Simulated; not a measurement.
## Si12HO24: molecular dynamics (part 3 of 3)

The same run, continued: Si12HO24 (defect cell, 37 atoms in the cell); DFT PBEsol, scalar-relativistic, plane waves, PAW, PAW set soft_1, spin-polarised; cutoff 420 eV, 2×2×1 k-mesh, Fermi–Dirac smearing of 0.05 eV, collinear spins. The structure derives from an entry of the Crystallography Open Database. It belongs to a series of runs on one base structure; here: dynamics from the last frame of the run before.

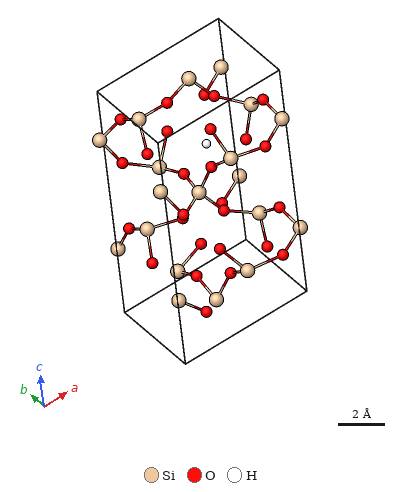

Figure 1. The geometry at step 78 of the log (ball-and-stick view of the cell of the calculation, seen slightly off an axis).

## Trajectory as extended XYZ, continued
```
37
Lattice="-2.4585 4.2582 5.4100 4.9170 0.0000 5.4100 4.9170 8.5165 0.0000" Properties=species:S:1:pos:R:3:forces:R:3 step=26 time_fs=13.0 energy=-20963.77655 temperature=1447.6
Si    7.2466    8.6513    3.5711    0.0210  -4.2364  -3.8901
Si    3.7610    2.2045    7.3624    5.4077   0.7996   2.8656
Si    1.2686    2.1835    0.1009    1.1804   5.8567   5.5868
O     6.4961    9.7635    4.3064   -1.4354   1.6660   1.6178
O     0.6170    2.2302    1.6547   -3.1860  -1.3346  -2.7402
O     0.8660    4.7398    7.6794   -1.5393  -0.4725   1.8235
O     0.9869    3.5465    4.7223   -1.1294   4.6768  -1.3441
O     0.3276    6.8528    6.1444   -1.3386   0.3916  -2.0043
O     3.8327    3.4338    8.4622   -2.7409  -2.6386  -1.6745
Si    4.8235    4.1181    3.5147   -0.1951   1.4227   5.8177
Si    6.3243    5.9969    7.1992    0.8339   6.8194  -0.7795
Si    3.7235    6.5005   -0.2506    3.5662  -2.0983   1.5661
O     4.0745    5.4319    4.2772    0.0808  -2.8483  -1.6934
O     2.7004    5.9988    0.8783    2.0180  -1.8704  -0.2023
O     3.1672    9.2017    7.8620    0.3444  -0.3786  -1.9272
O     3.3383    7.7523    4.6946    0.1677   0.8739   1.3311
O     3.0598   11.0736    5.8616   -5.2715  -0.4671  -2.5621
O     6.8018    7.5170    8.0515   -1.1526  -2.5328  -1.4249
Si   -0.1086    4.2953    3.8609    1.8931  -0.2654  -1.8033
Si    1.2742    6.1923    7.1780    2.3297  -0.7241   0.3835
Si    3.8404    6.4355    5.5001    0.8530   0.8996  -1.8270
O     3.8314    5.3719    9.8505   -0.6117  -1.3647  -0.8290
O     2.6420    5.7920    6.3484    0.2489   0.7506   1.4215
O     0.8732    4.8646    2.6782    0.0819  -0.1646   0.7101
O     5.7313    3.6092    4.8956   -1.1156   0.2910  -2.3546
O     5.3428    6.7867    6.1192   -2.0546  -1.3422   0.6568
O     3.9557    2.8024    3.1720    0.0812   0.5528  -1.3787
Si    2.7184    8.5771    3.4491   -3.6963  -1.6454   3.5402
Si    3.7223   10.5333    7.1868   -0.3413   2.9573   1.6922
Si    1.2465    2.2984    5.4989    2.5255  -3.9035   1.7670
O     6.3411    9.6363    9.4235    2.0142  -0.6170  -0.4516
O     5.2150   10.5348    6.6954    0.6657  -2.1450   0.4092
O     3.9213    9.3431    2.8371    0.1251   1.5134  -1.9058
O     8.1399    7.8618    4.6371    0.3142   2.0242   0.0314
O     2.5725    2.4927    6.4269    0.5992  -0.1291  -1.4905
O     6.2180    7.5179    2.8742    0.1859   0.2415   0.8807
H     4.7144    8.0665    8.0581    0.2708  -0.5586   0.1819
37
Lattice="-2.4585 4.2582 5.4100 4.9170 0.0000 5.4100 4.9170 8.5165 0.0000" Properties=species:S:1:pos:R:3:forces:R:3 step=52 time_fs=26.0 energy=-20964.04890 temperature=1555.0
Si    7.1829    8.4619    3.4560   -0.5488   4.4388   3.7189
Si    3.8503    2.3357    7.4214    0.6816  -3.5469  -2.4539
Si    1.2570    2.3472    0.2488    3.2356  -1.5584  -2.8462
O     6.4652    9.7588    4.4667    0.5322  -3.2751  -3.2668
O     0.6045    2.2641    1.6515   -4.1677  -0.4878   0.3691
O     0.7743    4.8139    7.7855   -0.2838  -0.0127  -1.1318
O     0.9463    3.6626    4.7937    2.6909  -2.6414   4.2255
O     0.2463    6.9720    6.2365    2.8719  -0.1337   0.1769
O     3.7692    3.4930    8.3788   -1.2512   2.8087   2.5884
Si    4.8621    4.0744    3.6834   -1.4884   2.0172  -5.2008
Si    6.3885    6.0235    7.1389   -2.7712   3.1736   2.7303
Si    3.7766    6.5914   -0.1281    4.6312   0.0769  -4.0162
O     3.9442    5.2567    4.1618   -0.7877   1.5661   2.3456
O     2.7848    6.0675    0.8966    0.1317  -3.2245   0.9574
O     3.2556    8.9850    7.7609   -0.7546   1.6022   0.2541
O     3.4673    7.6584    4.5608   -1.3517   0.7815   0.3575
O     2.9684   11.1978    5.7987   -2.7830  -1.8138   1.3083
O     6.7676    7.6247    7.7481    1.1266   0.3837   2.5375
Si   -0.0856    4.2073    3.8758   -2.0274   4.8272  -3.1813
Si    1.3052    6.2275    7.2270    0.1938  -0.4535  -1.2644
Si    3.8293    6.3424    5.4751   -0.4721   0.4689  -2.4868
O     3.9020    5.3416    9.9749   -0.6478   1.4716   1.5295
O     2.6813    5.7293    6.4545   -0.0483   1.1612   0.0668
O     1.0269    4.7763    2.7277    0.5182   2.5464  -1.8955
O     5.8144    3.6168    4.7552    2.1884  -0.8471   3.1292
O     5.1871    6.8404    6.2482   -0.1221  -2.9923  -0.5752
O     3.9711    2.8671    3.1159    0.2588   0.2768   0.3375
Si    2.6180    8.6218    3.4915    0.6520  -1.8618  -0.3579
Si    3.6616   10.5261    7.2435   -0.8315  -1.0007  -1.7636
Si    1.2635    2.2735    5.5835    1.0746   0.5046   0.1444
O     6.3164    9.5595    9.4848    0.8739   1.6732   1.5165
O     5.1745   10.4162    6.7509    0.0255  -0.5073   0.0979
O     3.9352    9.5016    2.8844   -2.8356  -1.7923   0.3422
O     8.1098    7.9646    4.6409    1.5026  -1.9519   1.0442
O     2.5972    2.5919    6.4259    2.3063  -0.3430   0.3447
O     6.1303    7.4677    2.9193   -1.9593  -1.5292  -0.2206
H     5.1240    7.9887    7.7188   -0.3637   0.1948   0.5386
37
Lattice="-2.4585 4.2582 5.4100 4.9170 0.0000 5.4100 4.9170 8.5165 0.0000" Properties=species:S:1:pos:R:3:forces:R:3 step=78 time_fs=39.0 energy=-20965.95907 temperature=1885.5
Si    7.0668    8.5048    3.4916    1.9075  -1.9113   1.8736
Si    3.9105    2.3027    7.4518   -5.2162   1.4953   1.7019
Si    1.4376    2.4181    0.3063   -1.2041  -0.2322  -0.1119
O     6.4035    9.5323    4.4390   -2.4316   3.6378   2.8024
O     0.4158    2.2461    1.5568    3.8782  -0.2443  -1.6775
O     0.6252    4.9080    7.8165   -0.0735  -0.3141  -1.2522
O     0.9836    3.6476    5.0438   -2.1838   0.1544  -2.5332
O     0.3651    7.0099    6.3097    1.8188   1.2189  -0.2599
O     3.6395    3.6873    8.3974    1.7139  -1.4422   0.3416
Si    4.8934    4.1394    3.6492    0.4296  -0.8546  -0.2392
Si    6.3792    6.2566    7.1948    1.2063  -0.8877  -1.8291
Si    3.9180    6.6186   -0.2343   -6.5051  -2.1540   1.2316
O     3.7361    5.1369    4.2626    1.6308  -0.5715  -0.7598
O     2.8842    5.8951    0.9516   -1.0168   0.8746   0.2507
O     3.3239    8.9109    7.7205   -1.6625   2.3857   0.7876
O     3.4616    7.7181    4.5142   -0.9079  -1.5454   1.3552
O     2.7635   11.1856    5.8454    6.2946  -0.2356   4.6534
O     6.7895    7.7764    7.6851    0.4402   0.2086   1.4011
Si   -0.0235    4.2854    3.8196    0.9575   3.1743   1.7688
Si    1.3708    6.2381    7.2333    0.2302  -0.6902   2.0723
Si    3.7734    6.3006    5.3394   -1.1046   1.8258   2.0521
O     3.9280    5.4074   10.2264    1.7019  -3.5007  -2.7686
O     2.7402    5.8018    6.5638    0.1737   0.6044  -1.5620
O     1.2079    4.8659    2.6585   -2.0811   0.7177   1.9213
O     5.9834    3.6272    4.7903   -2.0769   2.7805  -1.8505
O     5.0021    6.5984    6.3396    1.7636  -0.4671  -0.8066
O     3.9571    2.9458    3.1233    0.6247  -0.4497   0.1221
Si    2.5151    8.6063    3.5332    0.5670  -0.0150  -0.1017
Si    3.5649   10.5213    7.2309    1.2658  -1.8900  -2.4055
Si    1.3069    2.1822    5.6695    1.9692  -0.1747  -0.9962
O     6.3573    9.6117    9.6436    0.7730  -1.9017  -2.1178
O     5.1608   10.2556    6.7950   -0.8029   0.5051  -0.3728
O     3.7143    9.5275    2.9631   -0.1304   0.1870  -0.5277
O     8.1647    7.9454    4.6840   -1.2094   0.6162  -2.3317
O     2.7426    2.6543    6.3915   -0.9032  -1.8815  -1.0037
O     5.9857    7.3333    2.9973    0.6773   1.2454   0.7212
H     5.0462    7.9151    8.1646   -0.5138  -0.2683   0.4503
37
Lattice="-2.4585 4.2582 5.4100 4.9170 0.0000 5.4100 4.9170 8.5165 0.0000" Properties=species:S:1:pos:R:3:forces:R:3 step=104 time_fs=52.0 energy=-20963.93871 temperature=1607.4
Si    7.0199    8.4696    3.6731   -2.6864   1.3212  -2.8954
Si    3.7764    2.3032    7.5342    4.3431   4.9024  -1.7783
Si    1.6277    2.4634    0.2939   -3.0953  -0.6060  -0.7385
O     6.1469    9.5371    4.6274    1.5892  -2.6017  -2.5715
O     0.4321    2.2477    1.3862   -1.1993   0.1689   0.9801
O     0.4515    4.9405    7.7636   -0.2799  -0.1679   1.5762
O     0.8133    3.5876    5.1487    0.4115  -0.8673  -2.0104
O     0.5796    7.1495    6.2908   -0.2928   0.0687  -0.3651
O     3.6604    3.7015    8.4635    2.4170  -0.8789  -0.1196
Si    4.9114    4.1832    3.5810   -1.7348  -0.7306   5.4359
Si    6.3568    6.4843    7.1808   -0.0193  -4.9654  -1.7210
Si    3.7978    6.5651   -0.2395    1.6578  -1.4080   4.7392
O     3.6957    5.0253    4.3230    1.0831   1.6603   0.0045
O     2.8885    5.8571    0.9595   -1.8894   2.3695   0.3141
O     3.2166    9.0546    7.8372    0.3187   0.2101  -2.5337
O     3.3356    7.7283    4.6024   -0.7748   0.5370  -0.2935
O     2.8670   11.1318    6.0594   -5.3780   1.4890  -6.0070
O     6.8120    7.9072    7.7466   -2.0591  -2.4870  -2.6249
Si    0.1056    4.5350    3.8452   -0.2302  -3.9841   0.4348
Si    1.3967    6.2460    7.3748   -1.1737  -1.6910  -1.3659
Si    3.6594    6.3563    5.2867    1.6982  -2.8505   2.6630
O     4.0448    5.2391   10.3073   -0.3162   3.9172   0.7220
O     2.7453    5.9845    6.5734   -0.8507  -0.5641  -0.0531
O     1.2011    5.0294    2.6788   -0.6721   1.5988   1.5794
O     6.1228    3.8217    4.7284   -0.9331  -0.8088  -0.1589
O     4.9906    6.3410    6.2877    1.9220   1.7229  -1.0188
O     4.0106    2.9609    3.1794    0.1577  -1.1127   1.1754
Si    2.4447    8.5965    3.5806    4.1764  -1.2782   0.7631
Si    3.5717   10.4292    7.1606    4.6154   1.1861   5.1123
Si    1.4085    2.0846    5.7703   -3.6073   4.1975  -0.7613
O     6.4235    9.5829    9.6089   -3.5790   2.7886   1.7630
O     5.1206   10.0614    6.7973    1.4511   1.1016   0.0096
O     3.4978    9.5506    2.9088    1.7739  -1.1139   0.4145
O     8.1712    7.9202    4.6073    0.8636   0.0419   0.3496
O     2.8501    2.5756    6.2546   -0.6788  -1.0954   0.0224
O     5.8919    7.3082    3.1250    2.3057   0.2411  -0.5961
H     4.6010    7.3779    9.0879    0.6658  -0.3111  -0.4463
37
Lattice="-2.4585 4.2582 5.4100 4.9170 0.0000 5.4100 4.9170 8.5165 0.0000" Properties=species:S:1:pos:R:3:forces:R:3 step=130 time_fs=65.0 energy=-20964.68703 temperature=1845.1
Si    6.8928    8.4838    3.6882    1.5928   0.8578   1.7179
Si    3.8091    2.4810    7.5333    1.5003  -3.3615  -4.0324
Si    1.6769    2.4983    0.2196   -1.6169   4.3501   1.2950
O     6.0277    9.3631    4.7374    0.9596   1.2444  -0.6249
O     0.3472    2.3113    1.3243    1.9111   0.8474  -0.5966
O     0.2336    4.9678    7.8178    1.9453   2.0169  -0.9581
O     0.6253    3.5008    5.0879    1.6433  -0.2491  -0.7595
O     0.7350    7.2607    6.1922   -3.2348  -2.1217   1.7621
O     3.8456    3.6796    8.5096    1.0766   2.7689   1.2320
Si    4.8938    4.2148    3.7225    0.4658  -0.1279  -0.7080
Si    6.3163    6.4788    7.0906   -0.7131  -1.1943   1.9784
Si    3.7401    6.5402   -0.0720   -1.0693   0.4082  -2.7272
O     3.7768    5.1372    4.3683   -1.4295   0.1367  -0.3397
O     2.7086    6.0222    1.0160    1.8677  -1.2323  -0.6505
O     3.0072    9.2318    7.8315   -1.3236  -2.2567  -0.1150
O     3.1570    7.7339    4.7215    1.2593  -1.4755   0.6280
O     2.6895   11.1183    5.8942    4.7404  -0.6915   3.7502
O     6.7158    7.8717    7.7042   -0.5803   0.7661   1.6423
Si    0.1863    4.5876    3.8869   -3.2896  -3.8402   1.7763
Si    1.3411    6.1890    7.4873   -1.8387   2.0016  -1.7847
Si    3.6521    6.3274    5.3894    1.7681   1.1926   0.3482
O     4.1369    5.3153   10.3830   -0.8078   0.0008  -0.5770
O     2.6667    6.1110    6.5773   -0.1865  -2.4133   2.3754
O     1.1000    5.3137    2.8639    1.2303   0.4135  -0.4395
O     6.2037    3.9826    4.5949    0.5114  -2.9693   2.4265
O     5.1409    6.2178    6.1044   -2.0919   1.5537  -1.4097
O     4.0540    2.8854    3.3643   -0.0999  -1.4344  -0.5067
Si    2.4740    8.6015    3.6064   -2.2537   2.3319  -1.1579
Si    3.7310   10.4681    7.2553   -2.7365   3.1288  -1.5704
Si    1.3004    2.2003    5.8129    0.2686  -1.8522  -3.7254
O     6.2604    9.6268    9.6329    0.4712  -1.2791  -0.3689
O     5.1816    9.9722    6.8094    0.0815   1.7144   1.1212
O     3.4639    9.5934    2.8496    1.4641   0.8935  -0.1811
O     8.1987    7.8923    4.4780   -0.2774  -0.7748   0.7837
O     2.8963    2.3989    6.0659   -1.0919   0.8738   2.3363
O     6.0199    7.3114    3.0814   -0.4458  -1.1422  -1.4964
H     4.9952    6.6991    9.3964    0.3298   0.9151  -0.4439
```

## Summary

- outcome: finished
- mean temperature over the second half: 1820 K
- trajectory: 130 steps, 65 fs
- ensemble: nvt_langevin
- temperature in the input: 2100.0 K
- time step: 0.5 fs
- electrons treated: 193
- potential energy (free energy of the electrons) (last step): −20964.6870 eV
- Fermi energy (last step): 5.265 eV
- net moment of the cell (last step): 1.00 μB
- integrated absolute moment (last step): 1.07 μB
- largest force (length of the vector) (last step): 6.084 eV/Å
- wall time: 29 min (CPU time 59 min)
- peak memory: 1.1 GiB

## Remarks

Warnings of the run: the PAW datasets were made with another functional. The k-point mesh may be coarse for a cell of this size, so the results may not be converged. So short a trajectory is not equilibrated. The logged temperature at the start can lie below the typed one, since it is counted over all degrees of freedom.

Hardware used: 2 threads of Arm Neoverse V2. The host was shared with other jobs. The program was a development build.
